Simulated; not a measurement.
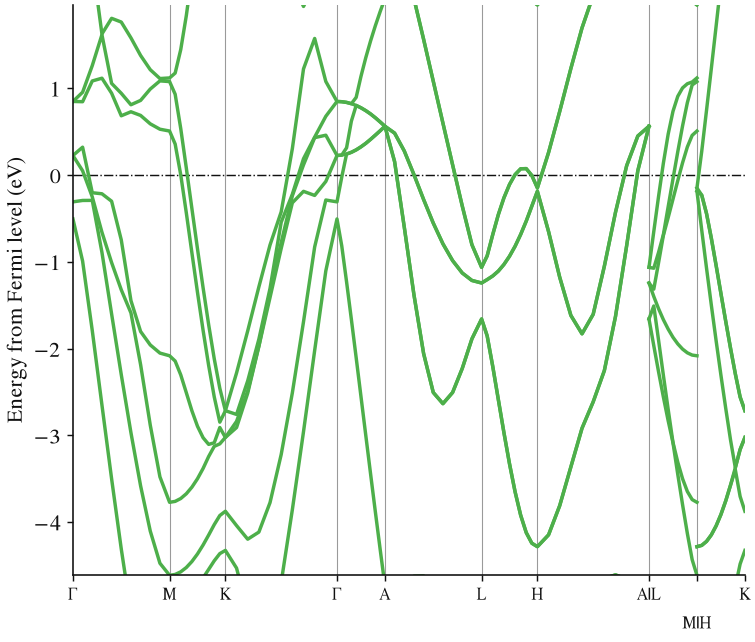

Band structure. Energies are counted from the Fermi level.

Question: Which of these calculations gave it?
A. MnNi₃, space group Pm-3m (No. 221), 4 atoms in the cell (cubic a = 3.593 Å); r2SCAN
B. simple cubic As, space group Pm-3m (No. 221), 1 atom in the cell (cubic a = 2.704 Å); r2SCAN+SOC
C. NiAs-type GaSb, space group P6_3/mmc (No. 194), 4 atoms in the cell, relaxed with r2SCAN (a = 3.981 Å, c = 6.948 Å (hexagonal axes)); PBE

Answer: C. A metal: bands cross the Fermi level along this path. A hexagonal (primitive) lattice: the path Γ–M–K–Γ–A–L–H–A|L–M|H–K runs through the special points of its Brillouin zone.

Level of theory: PBE, built-in PAW set, no spin polarisation, no spin-orbit coupling, 12×12×4 k mesh, 420 eV cutoff, Fermi-Dirac smearing of 0.02 eV.

Spin-orbit coupling is left out, which matters for Sb. The usual form of GaSb is zincblende. Bands are joined in order of energy, so crossings between the computed points show as kinks or gaps.

Wall times: PBE band structure (4 atoms), 6.5 s on 2 threads; r2SCAN band structure with spin-orbit coupling, 6.7 s on 2 threads; r2SCAN band structure (4 atoms), 23 s on 4 threads. They ran on Arm Neoverse V2. The times give a sense of scale, and aren't a controlled comparison. The hosts were shared with other jobs. The program was a development build.
